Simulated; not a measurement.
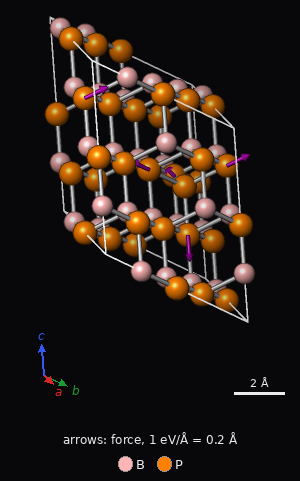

Starting geometry of a defect cell of composition B16P17 (coarse preliminary run) with the computed forces as purple arrows. The picture is a ball-and-stick view of the cell of the calculation (origin shifted), seen slightly off an axis.

Case: P interstitial, charge +0, atoms relaxed at the host's cell.

The calculation used an electronic-structure code, DFT PBE, scalar-relativistic, plane waves, PAW. (plane-wave cutoff 420 eV; k-point mesh 1 × 1 × 1; occupations gaussian; smearing width 0.01 eV; collinear spin; atoms relaxed in a fixed cell; force threshold 0.025 eV/Å; at most 45 steps)

### What follows when this structure is relaxed?

It isn't relaxed: the largest force vector, on P atoms, is 5.57 eV/Å. The atoms end up moving mostly along the starting forces (cosine between the two patterns 0.85). The largest moves, 0.25 Å, are those of P atoms. By element the largest moves are P 0.25 Å, B 0.18 Å. The cell stays as it was. Near-neighbour distances that change, for instance: P–P 1.969 → 2.218 Å, B–P 1.969 → 2.073 Å, B–P 1.969 → 1.906 Å, B–P 1.969 → 1.932 Å. Among the angles between lasting bonds that change: P–B–P 109.5° → 121.8°, B–P–B 109.5° → 102.7°, B–P–B 109.5° → 115.6°. After 4 geometry steps the energy has fallen by 2.774 eV per cell of the calculation. The largest force component goes from 3.2 to 0.0096 eV/Å.

Limits of the set-up: the periodic images lie only 7.9 Å apart, so the values are limited by the cell's size.

Run time: the PBE relaxation behind this (33 atoms in its input) took 23 s of wall time on 4 threads of Arm Neoverse N1, with a peak memory of 0.59 GiB. Launch command: `dft run input.yaml --threads 4 --pin off --max-ram 8192MiB --backend cpu --events-out ev --progress --plain --runs-dir out`. The machine was shared with other jobs. The program was a development build.
